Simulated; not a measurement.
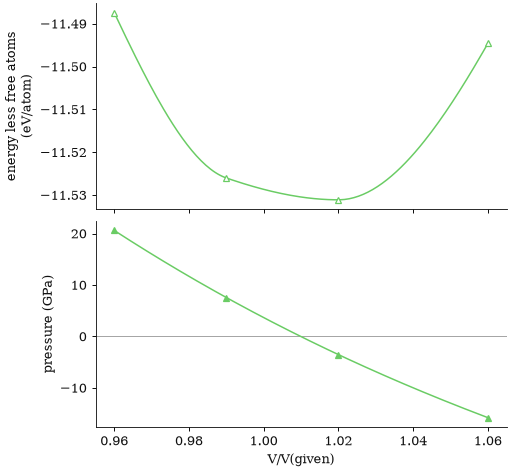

Caption: Energy less free atoms and pressure against V/V(given) for Re, space group R-3m (No. 166).

V(given) is 14.81 Å³/atom.

The energy less free atoms is −11.4874 eV/atom at V/V(given) 0.96 and −11.4946 eV/atom at 1.06; the lowest computed point is at V/V(given) 1.02 (−11.5311 eV/atom), and no other minimum shows. The pressure falls from 20.6 GPa at V/V(given) 0.96 to −15.8 GPa at 1.06, and changes sign near 1.01.

How it was computed, with an electronic-structure code: periodic Kohn-Sham DFT of a crystal at fixed atoms, scaled to the stated factor times the given cell; pressure positive in compression, energy less spherical unpolarised free atoms. Level: PBE.

- method: all-electron LAPW
- relativity: scalar
- k mesh: 15×15×15
- occupations: Fermi–Dirac
- smearing width: 0.05 eV
- basis error target: 0.5 (meV/atom)
- nucleus: Gaussian

Cell as given: a = 6.887 Å, b = 6.887 Å, c = 6.887 Å, α = 23.19°, β = 23.19°, γ = 23.19°; 3 atoms.

Caveats: no spin-orbit coupling on heavy atoms; the atomic fractions, and in a volume scan the shape, are frozen while scaling, which makes layered, chain and framework solids too stiff.

Cost: 4 timed runs behind this (inputs of 3 atoms) needed 5.6 to 10 min of wall time each, on one thread of Intel Xeon Platinum 8488C (Sapphire Rapids). Launch command: `dft run input.yaml --threads 1 --pin off --max-ram 6144MiB --backend cpu --events-out ev --progress --plain --runs-dir out`. The hosts were shared, so the times are rough. The program was a development build.
